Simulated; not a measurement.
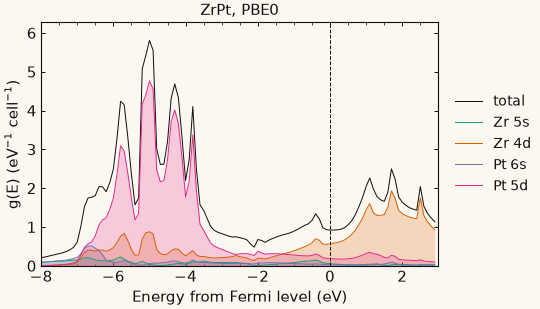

Write a caption that states what the plot shows.

Density of states of ZrPt, space group Pm-3m, 2 atoms in the cell. Level of theory: DFT PBE0, scalar-relativistic, plane waves, PAW, no spin polarisation, 8×8×8 k mesh, 420 eV cutoff, Gaussian smearing of 0.1 eV. Energies are counted from the Fermi level. The partial curves are projected on Löwdin-orthogonalised atomic shells.

It is a metal. The density of states at the Fermi level is about 0.94 per eV and cell (mean within 0.25 eV), or 0.47 per atom. By projected weight, the states within 0.3 eV of the Fermi level are Zr 4d (65 %) and Pt 5d (25 %). Over the range shown, the centre of the Pt 5d weight lies 4.2 eV below the Fermi level, and about 90 % of the shell is filled.

Spin-orbit coupling is left out, which matters for Pt.

Timing: the PBE0 single point behind this (2 atoms in its input) took 72 s of wall time on 2 threads of Arm Neoverse V2. The host was shared with other jobs. The program was a development build.
